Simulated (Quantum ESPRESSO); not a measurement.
**Fields calculation, with input and output: ZnAg**

The run: fields calculation of ZnAg (2 atoms in the cell). Method and program: Kohn-Sham DFT of a periodic cell, LDA, GBRV 1.5 PBEsol, no spin polarisation (Quantum ESPRESSO 7.5).

The structure derives from an entry of the Crystallography Open Database.

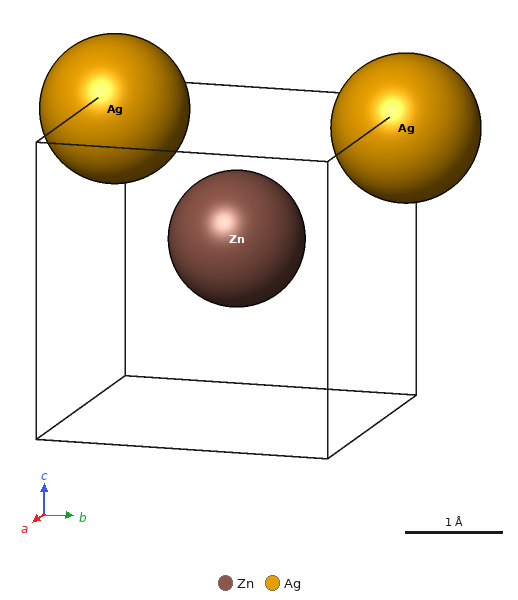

**Figure 1.** The structure as given in the input (spheres-only view of the cell of the calculation, seen slightly off an axis). An atom can appear more than once, as a periodic image.

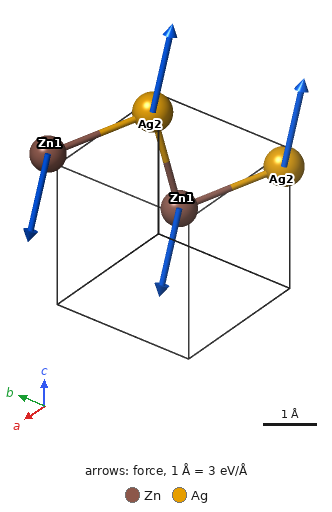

**Figure 2.** Forces on the atoms as blue arrows (ball-and-stick view of the cell of the calculation, seen at an oblique angle; bonded neighbours outside the cell are drawn too; atoms are numbered from 1 in the order of the input). The largest act on Zn1 (5.34 eV/Å); Ag2 (5.34 eV/Å). The geometry is not a stationary point of this energy.

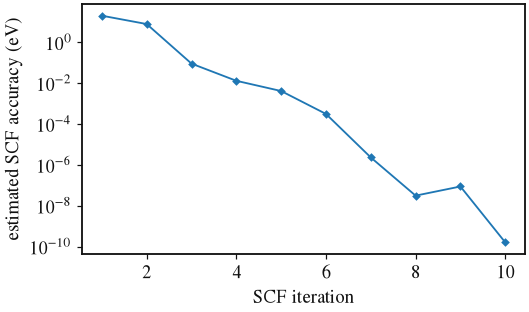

**Figure 3.** Convergence of the self-consistent field: estimated SCF accuracy against the iteration. The field takes 10 iterations in all.

The input and output of the run follow.

## Input file
```
&CONTROL
  calculation = 'scf'
  prefix = 'pwscf'
  outdir = './tmp'
  pseudo_dir = './pseudo'
  tprnfor = .true.
  tstress = .true.
  disk_io = 'low'
/
&SYSTEM
  ibrav = 0
  A = 3.156
  nat = 2
  ntyp = 2
  ecutwfc = 45
  ecutrho = 360
  nbnd = 28
  input_dft = 'pz'
  occupations = 'smearing'
  smearing = 'mv'
  degauss = 0.00734986
/
&ELECTRONS
  conv_thr = 4d-10
  electron_maxstep = 120
  mixing_beta = 0.5
/
ATOMIC_SPECIES
Zn    65.3800 zn_pbesol_v1.uspp.F.UPF
Ag   107.8682 ag_pbesol_v1.4.uspp.F.UPF
CELL_PARAMETERS alat
   1.0000000000    0.0000000000    0.0000000000
   0.0000000000    1.0000000000    0.0000000000
   0.0000000000    0.0000000000    1.0000000000
ATOMIC_POSITIONS alat
Zn     0.4256951300    0.5131397900    0.5861949700
Ag     0.0743048700    0.9868602100    0.9138050300
K_POINTS automatic
8 8 8 0 0 0
```

## File pp_density.in
```
&INPUTPP
  prefix = 'pwscf'
  outdir = './tmp'
  filplot = 'density.dat'
  plot_num = 0
/
&PLOT
  nfile = 1
  filepp(1) = 'density.dat'
  iflag = 3
  output_format = 6
  fileout = 'density.cube'
/
```

## File pp_potential.in
```
&INPUTPP
  prefix = 'pwscf'
  outdir = './tmp'
  filplot = 'potential.dat'
  plot_num = 11
/
&PLOT
  nfile = 1
  filepp(1) = 'potential.dat'
  iflag = 3
  output_format = 6
  fileout = 'potential.cube'
/
```

## File pp_potential_ks.in
```
&INPUTPP
  prefix = 'pwscf'
  outdir = './tmp'
  filplot = 'potential_ks.dat'
  plot_num = 1
/
&PLOT
  nfile = 1
  filepp(1) = 'potential_ks.dat'
  iflag = 3
  output_format = 6
  fileout = 'potential_ks.cube'
/
```

Run as:
```bash
OMP_NUM_THREADS=1 pw.x -in pw.in > pw.out
OMP_NUM_THREADS=1 pp.x -in pp_density.in > pp_density.out
OMP_NUM_THREADS=1 pp.x -in pp_potential.in > pp_potential.out
OMP_NUM_THREADS=1 pp.x -in pp_potential_ks.in > pp_potential_ks.out
```

## Log
```
This program is part of the open-source Quantum ESPRESSO suite
     for quantum simulation of materials; please cite
         "P. Giannozzi et al., J. Phys.:Condens. Matter 21 395502 (2009);
         "P. Giannozzi et al., J. Phys.:Condens. Matter 29 465901 (2017);
         "P. Giannozzi et al., J. Chem. Phys. 152 154105 (2020);
          URL
     in publications or presentations arising from this work. More details at

     IMPORTANT: XC functional enforced from input :
     Exchange-correlation= PZ
                           (   1   1   0   0   0   0   0)
     Any further DFT definition will be discarded
     Please, verify this is what you really want

     G-vector sticks info
     --------------------
     sticks:   dense  smooth     PW     G-vecs:    dense   smooth      PW
     Sum        1009     509    169                24405     8709    1575

     Using Slab Decomposition

     bravais-lattice index     =            0
     lattice parameter (alat)  =       5.9640  a.u.
     unit-cell volume          =     212.1327 (a.u.)^3
     number of atoms/cell      =            2
     number of atomic types    =            2
     number of electrons       =        39.00
     number of Kohn-Sham states=           28
     kinetic-energy cutoff     =      45.0000  Ry
     charge density cutoff     =     360.0000  Ry
     scf convergence threshold =      4.0E-10
     mixing beta               =       0.5000
     number of iterations used =            8  plain     mixing
     Exchange-correlation= PZ
                           (   1   1   0   0   0   0   0)

     celldm(1)=   5.963976  celldm(2)=   0.000000  celldm(3)=   0.000000
     celldm(4)=   0.000000  celldm(5)=   0.000000  celldm(6)=   0.000000

     crystal axes: (cart. coord. in units of alat)
               a(1) = (   1.000000   0.000000   0.000000 )
               a(2) = (   0.000000   1.000000   0.000000 )
               a(3) = (   0.000000   0.000000   1.000000 )

     reciprocal axes: (cart. coord. in units 2 pi/alat)
               b(1) = (  1.000000  0.000000  0.000000 )
               b(2) = (  0.000000  1.000000  0.000000 )
               b(3) = (  0.000000  0.000000  1.000000 )

     PseudoPot. # 1 for Zn read from file:
     zn_pbesol_v1.uspp.F.UPF
     Pseudo is Ultrasoft, Zval = 20.0
     Generated by new atomic code, or converted to UPF format
     Using radial grid of  943 points,  6 beta functions with:
                l(1) =   0
                l(2) =   0
                l(3) =   1
                l(4) =   1
                l(5) =   2
                l(6) =   2
     Q(r) pseudized with  8 coefficients,  rinner =    1.100   1.100   1.100
                                                       1.100   1.100

     PseudoPot. # 2 for Ag read from file:
     ag_pbesol_v1.4.uspp.F.UPF
     Pseudo is Ultrasoft + core correction, Zval = 19.0
     Generated by new atomic code, or converted to UPF format
     Using radial grid of  887 points,  6 beta functions with:
                l(1) =   0
                l(2) =   0
                l(3) =   1
                l(4) =   1
                l(5) =   2
                l(6) =   2
     Q(r) pseudized with  6 coefficients,  rinner =    1.300   1.300   1.300
                                                       1.300   1.300

     atomic species   valence    mass     pseudopotential
     Zn               20.00    65.38000     Zn( 1.00)
     Ag               19.00   107.86820     Ag( 1.00)

     No symmetry found

   Cartesian axes

     site n.     atom                  positions (alat units)
         1        Zn     tau(   1) = (   0.4256951   0.5131398   0.5861950  )
         2        Ag     tau(   2) = (   0.0743049   0.9868602   0.9138050  )

     number of k points=   260  Marzari-Vanderbilt smearing, width (Ry)=  0.0073

     Number of k-points >= 100: set verbosity='high' to print them.

     Dense  grid:    24405 G-vectors     FFT dimensions: (  40,  40,  40)

     Smooth grid:     8709 G-vectors     FFT dimensions: (  25,  25,  25)

     Initial potential from superposition of free atoms

     starting charge      38.4998, renormalised to      39.0000
     Starting wfcs are   26 randomized atomic wfcs +    2 random wfcs

     Self-consistent Calculation

     iteration #  1     ecut=    45.00 Ry     beta= 0.50
     Davidson diagonalization with overlap
     ethr =  1.00E-02,  avg # of iterations =  5.0

     total energy              =    -755.83640279 Ry
     estimated scf accuracy    <       1.46355798 Ry

     iteration #  2     ecut=    45.00 Ry     beta= 0.50
     Davidson diagonalization with overlap
     ethr =  3.75E-03,  avg # of iterations =  2.0

     total energy              =    -756.34545638 Ry
     estimated scf accuracy    <       0.57532744 Ry

     iteration #  3     ecut=    45.00 Ry     beta= 0.50
     Davidson diagonalization with overlap
     ethr =  1.48E-03,  avg # of iterations =  2.0

     total energy              =    -756.43655359 Ry
     estimated scf accuracy    <       0.00658067 Ry

     iteration #  4     ecut=    45.00 Ry     beta= 0.50
     Davidson diagonalization with overlap
     ethr =  1.69E-05,  avg # of iterations =  2.8

     total energy              =    -756.43784621 Ry
     estimated scf accuracy    <       0.00099144 Ry

     iteration #  5     ecut=    45.00 Ry     beta= 0.50
     Davidson diagonalization with overlap
     ethr =  2.54E-06,  avg # of iterations =  2.6

     total energy              =    -756.43793648 Ry
     estimated scf accuracy    <       0.00030462 Ry

     iteration #  6     ecut=    45.00 Ry     beta= 0.50
     Davidson diagonalization with overlap
     ethr =  7.81E-07,  avg # of iterations =  2.0

     total energy              =    -756.43801802 Ry
     estimated scf accuracy    <       0.00002258 Ry

     iteration #  7     ecut=    45.00 Ry     beta= 0.50
     Davidson diagonalization with overlap
     ethr =  5.79E-08,  avg # of iterations =  2.0

     total energy              =    -756.43802164 Ry
     estimated scf accuracy    <       0.00000017 Ry

     iteration #  8     ecut=    45.00 Ry     beta= 0.50
     Davidson diagonalization with overlap
     ethr =  4.39E-10,  avg # of iterations =  2.0

     total energy              =    -756.43802167 Ry
     estimated scf accuracy    <          2.3E-09 Ry

     iteration #  9     ecut=    45.00 Ry     beta= 0.50
     Davidson diagonalization with overlap
     ethr =  5.97E-12,  avg # of iterations =  2.0

     total energy              =    -756.43802167 Ry
     estimated scf accuracy    <          6.4E-09 Ry

     iteration # 10     ecut=    45.00 Ry     beta= 0.50
     Davidson diagonalization with overlap
     ethr =  5.97E-12,  avg # of iterations =  2.0

     End of self-consistent calculation

     Number of k-points >= 100: set verbosity='high' to print the bands.

     the Fermi energy is    15.7929 ev

!    total energy              =    -756.43802167 Ry
     estimated scf accuracy    <          1.2E-11 Ry
     smearing contrib. (-TS)   =       0.00005366 Ry
     internal energy E=F+TS    =    -756.43807533 Ry

     The total energy is F=E-TS. E is the sum of the following terms:
     one-electron contribution =    -506.79618375 Ry
     hartree contribution      =     270.35217744 Ry
     xc contribution           =     -70.21994899 Ry
     ewald contribution        =    -449.77412003 Ry

     convergence has been achieved in  10 iterations

     Forces acting on atoms (cartesian axes, Ry/au):

     atom    1 type  1   force =     0.14500054   -0.05539876   -0.13817895
     atom    2 type  2   force =    -0.14500054    0.05539876    0.13817895

     Total force =     0.293897     Total SCF correction =     0.000008

     Computing stress (Cartesian axis) and pressure

          total   stress  (Ry/bohr**3)                   (kbar)     P=      177.52
   0.00083814  -0.00050383  -0.00129342          123.29      -74.12     -190.27
  -0.00050383   0.00216314   0.00048905          -74.12      318.21       71.94
  -0.00129342   0.00048905   0.00061891         -190.27       71.94       91.04

=------------------------------------------------------------------------------=
   JOB DONE.
=------------------------------------------------------------------------------=
```

## File pp_density.out
```
This program is part of the open-source Quantum ESPRESSO suite
     for quantum simulation of materials; please cite
         "P. Giannozzi et al., J. Phys.:Condens. Matter 21 395502 (2009);
         "P. Giannozzi et al., J. Phys.:Condens. Matter 29 465901 (2017);
         "P. Giannozzi et al., J. Chem. Phys. 152 154105 (2020);
          URL
     in publications or presentations arising from this work. More details at

     ./tmp/pwscf.save/

     IMPORTANT: XC functional enforced from input :
     Exchange-correlation= PZ
                           (   1   1   0   0   0   0   0)
     Any further DFT definition will be discarded
     Please, verify this is what you really want

     G-vector sticks info
     --------------------
     sticks:   dense  smooth     PW     G-vecs:    dense   smooth      PW
     Sum        1009     509    169                24405     8709    1575

     Using Slab Decomposition

     Calling punch_plot, plot_num =   0
     Writing data to file  density.dat
     Reading data from file  density.dat

     Writing data to be plotted to file density.cube
     Plot Type: 3D                     Output format: Gaussian cube

=------------------------------------------------------------------------------=
   JOB DONE.
=------------------------------------------------------------------------------=
```

## File pp_potential.out
```
This program is part of the open-source Quantum ESPRESSO suite
     for quantum simulation of materials; please cite
         "P. Giannozzi et al., J. Phys.:Condens. Matter 21 395502 (2009);
         "P. Giannozzi et al., J. Phys.:Condens. Matter 29 465901 (2017);
         "P. Giannozzi et al., J. Chem. Phys. 152 154105 (2020);
          URL
     in publications or presentations arising from this work. More details at

     ./tmp/pwscf.save/

     IMPORTANT: XC functional enforced from input :
     Exchange-correlation= PZ
                           (   1   1   0   0   0   0   0)
     Any further DFT definition will be discarded
     Please, verify this is what you really want

     G-vector sticks info
     --------------------
     sticks:   dense  smooth     PW     G-vecs:    dense   smooth      PW
     Sum        1009     509    169                24405     8709    1575

     Using Slab Decomposition

     Calling punch_plot, plot_num =  11
     Writing data to file  potential.dat
     Reading data from file  potential.dat

     Writing data to be plotted to file potential.cube
     Plot Type: 3D                     Output format: Gaussian cube

=------------------------------------------------------------------------------=
   JOB DONE.
=------------------------------------------------------------------------------=
```

## File pp_potential_ks.out
```
This program is part of the open-source Quantum ESPRESSO suite
     for quantum simulation of materials; please cite
         "P. Giannozzi et al., J. Phys.:Condens. Matter 21 395502 (2009);
         "P. Giannozzi et al., J. Phys.:Condens. Matter 29 465901 (2017);
         "P. Giannozzi et al., J. Chem. Phys. 152 154105 (2020);
          URL
     in publications or presentations arising from this work. More details at

     ./tmp/pwscf.save/

     IMPORTANT: XC functional enforced from input :
     Exchange-correlation= PZ
                           (   1   1   0   0   0   0   0)
     Any further DFT definition will be discarded
     Please, verify this is what you really want

     G-vector sticks info
     --------------------
     sticks:   dense  smooth     PW     G-vecs:    dense   smooth      PW
     Sum        1009     509    169                24405     8709    1575

     Using Slab Decomposition

     Calling punch_plot, plot_num =   1
     Writing data to file  potential_ks.dat
     Reading data from file  potential_ks.dat

     Writing data to be plotted to file potential_ks.cube
     Plot Type: 3D                     Output format: Gaussian cube

=------------------------------------------------------------------------------=
   JOB DONE.
=------------------------------------------------------------------------------=
```

## Results in brief

- outcome: converged
- space group (tolerance 0.01 Å): P1 (1)
- electrons treated: 39
- free energy: −10291.8636 eV
- Fermi energy: 15.793 eV
- gap on the k-point mesh: none (metallic)
- pressure: 17.75 GPa
- largest force (length of the vector): 5.343 eV/Å
- hardware: 1 thread of AMD EPYC (Zen 5), 16 GiB of memory available, shared host
- wall time: 37 s
- peak memory: 0.24 GiB

Further notes kept with the run: potentials made for another functional. Points of doubt noted for this run: potentials made for another functional.
